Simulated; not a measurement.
**Mo: 5 runs along one coordinate**

System: Mo (1 atom in the cell).
Method: DFT PBE, scalar-relativistic, plane waves, PAW, no spin polarisation.

The 5 runs differ only in the geometry, by a strain of the cell at fixed fractional positions. Against run 3, the strain is εxx = η and εyy = η. The structure derives from an entry of the Crystallography Open Database.

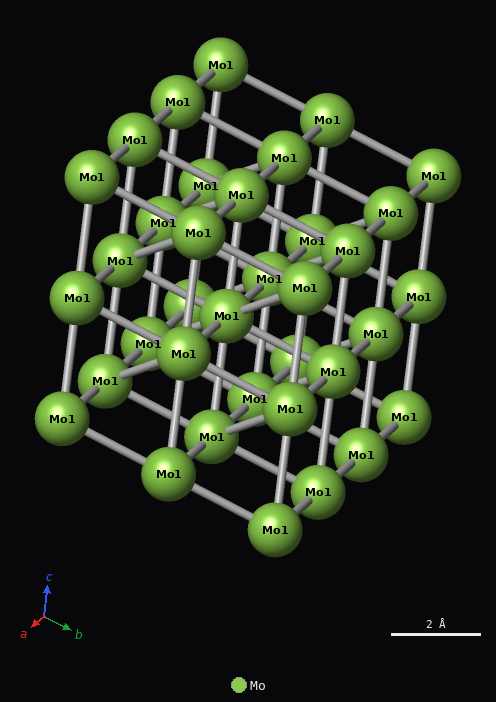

Figure 1. The structure of run 3 (ball-and-stick view of the cell of the calculation, repeated 3 × 2 × 2, seen slightly off an axis; atoms are numbered from 1 in the order of the input). An atom can appear more than once, as a periodic image.

## Input of run 3
```yaml
crystal:
  lattice:
    - [-1.571, 1.571, 1.61813]
    - [1.571, -1.571, 1.61813]
    - [1.571, 1.571, -1.61813]
  atoms:
    - { symbol: Mo, position: [0.0, 0.0, 0.0] }
basis:
  ecutwfc: 420
kpoints:
  mp_grid: { grid: [22, 22, 22] }
hamiltonian:
  xc: pbe
scf:
  occupations: { method: gaussian, width: 0.15 }
output:
  forces: true
  stress: true
  eigenvalues: true
```

Command:
```bash
dft run input.yaml --threads 1 --pin off --max-ram 2560MiB --backend cpu --events-out ev --progress --plain --runs-dir out
```

Run 2 differs from it as follows:
```diff
-    - [-1.571, 1.571, 1.61813]
-    - [1.571, -1.571, 1.61813]
-    - [1.571, 1.571, -1.61813]
+    - [-1.547435, 1.547435, 1.61813]
+    - [1.547435, -1.547435, 1.61813]
+    - [1.547435, 1.547435, -1.61813]
```

## Results, with one run withheld

| run | strain parameter η (%) | free energy per atom, from the lowest run given (meV) | pressure (GPa) |
| --- | --- | --- | --- |
| 1 | −3.0000 | 58.47 | 14.67 |
| 2 | −1.5000 | ? | ? |
| 3 | 0.0000 | 0.00 | −2.82 |
| 4 | 1.5000 | 13.16 | −9.78 |
| 5 | 3.0000 | 50.49 | −15.74 |

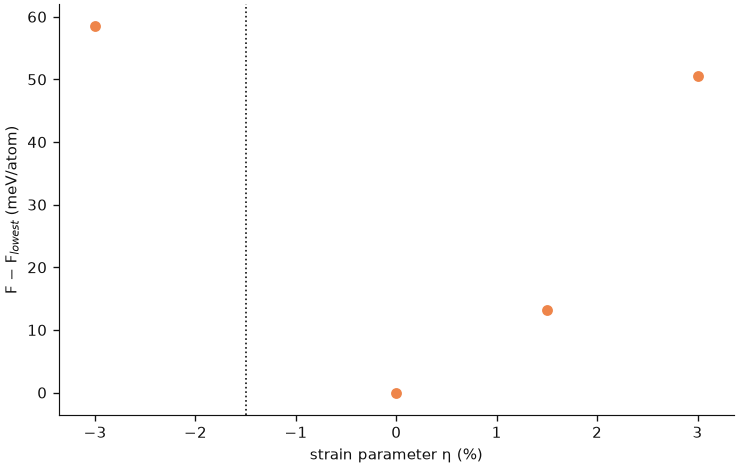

Figure 2. Free energy per atom of the runs given; the dotted line marks run 2.

Estimate the energy of run 2 from the others.

A quadratic polynomial in the coordinate, fitted to the 4 runs given, misses them by at most 0.89 meV per atom. With x = η − 0.3750, it reads F = 1.0415 + 3.2379 x + 5.9913 x² (meV per atom). At run 2 it gives 16.03 meV per atom, and the run itself gives 14.02. The fit has its minimum at η = 0.1048 %.

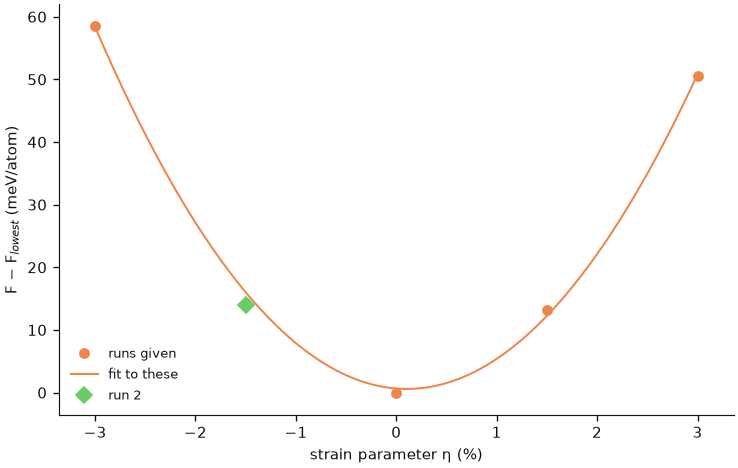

Figure 3. The fit and the withheld run.

## Output, shortened to warnings, some set-up lines, iterations and results (run 2)
```
Basis set: ecut = 420 eV, 321 PW (Γ), exchange–correlation on 40×40×40 points (8 copies of the dense FFT grid, shifted against one another)
Symmetry: 16 space group operations
k-points: 834 of 10648
Initial density: superposition of atomic densities (neutral atoms: chi_scale 0, normalization atom), corrected by the library's trained network
[...]
SCF iter   1: F=—  HF=-4956.000347 eV  |F-HF|=—  |Δ(HF+E_count)|=         —  Δρ=2.83e-3  dr2=6.14e-4  ethr=1.77e-3  ⟨swp⟩=5.0  Hψ=51702  notcnv=0
SCF iter   2: F=—  HF=-4956.000257 eV  |F-HF|=—  |Δ(HF+E_count)|=   9.00e-5  Δρ=1.35e-3  dr2=1.00e-4  ethr=4.39e-6  ⟨swp⟩=2.6  Hψ=20590  notcnv=0
SCF iter   3: F=—  HF=-4956.000271 eV  |F-HF|=—  |Δ(HF+E_count)|=   1.39e-5  Δρ=3.03e-4  dr2=8.59e-6  ethr=7.14e-7  ⟨swp⟩=2.0  Hψ=14977  notcnv=0
SCF iter   4: F=—  HF=-4956.000270 eV  |F-HF|=—  |Δ(HF+E_count)|=   4.63e-7  Δρ=5.45e-5  dr2=1.40e-7  ethr=6.14e-8  ⟨swp⟩=2.0  Hψ=11330  notcnv=0
SCF iter   5: F=-4956.000270 eV  HF=-4956.000270 eV  |F-HF|=5.44e-9  |Δ(HF+E_count)|=   5.10e-8  Δρ=1.09e-5  dr2=5.21e-9  ethr=1.00e-9  ⟨swp⟩=2.3  Hψ=15058  notcnv=0
SCF iter   6: F=-4956.000270 eV  HF=-4956.000270 eV  |F-HF|=5.46e-12  |Δ(HF+E_count)|=   5.82e-9  Δρ=7.39e-7  dr2=2.60e-11  ethr=3.72e-11  ⟨swp⟩=2.0  Hψ=28530  notcnv=0
SCF 1 converged in 6 iterations: F = -4956.000270 eV  dr2 = 2.60e-11
SCF converged after 6 iterations
Free energy (F): -4956.000270 eV
Harris-Foulkes:  -4956.000270 eV  (|F-HF|=5.46e-12)
Internal energy: -4955.993136 eV  (E = F + TS)
E sigma→0 (E₀):  -4955.996703 eV
Entropy (-TS):   -0.007134 eV (-7.134 meV/atom)
Fermi energy:    21.314751 eV
--- Per-component energies (eV) ---
  E_band       = -51.986441
  E_kinetic    = 441.486838
  E_local      = -777.823819  (includes V_loc(G=0)·N_el)
  E_nonlocal   = 142.682018
  E_hartree    = 257.512248
  E_xc         = -183.773258
  E_vxc        = -229.394465  (∫ρ·V_xc dr)
  E_paw        = -3201.271628  (= ΣΔE_a)
  E_vpaw       = -143.961630  (= ΣTr[D̂ρ^β])
  E_aug_tail   = 0.000044  (compensation charges beyond the density's cutoff)
  E_ewald      = -1634.805578
  E_smearing   = -0.007134  (= −TS)
  E_closure    = 0.000000  (closes the sum)
  Σ components = -4956.000270   (vs F -4956.000270, Δ=0.00e0)
--- Forces (eV/Å), atoms counted from 1 ---
  atom   1  Mo    -0.00000000     0.00000000     0.00000000
  max |Σ_I F_I| component: 2.16e-32 eV/Å
--- Stress (GPa, compression-positive) ---
        9.734680       0.000000      -0.000000
        0.000000       9.734680       0.000000
        0.000000       0.000000      -3.632557
  P = ⅓ Tr σ = 5.2789 GPa (52.789 kbar)
```

Timing: 5 timed runs behind this (PBE single point) took 1.3 to 3.2 s of wall time each (median 2.9 s), on one thread of AMD EPYC 9R45 (Zen 5). The hosts were shared, so the times are rough. The program was a development build.
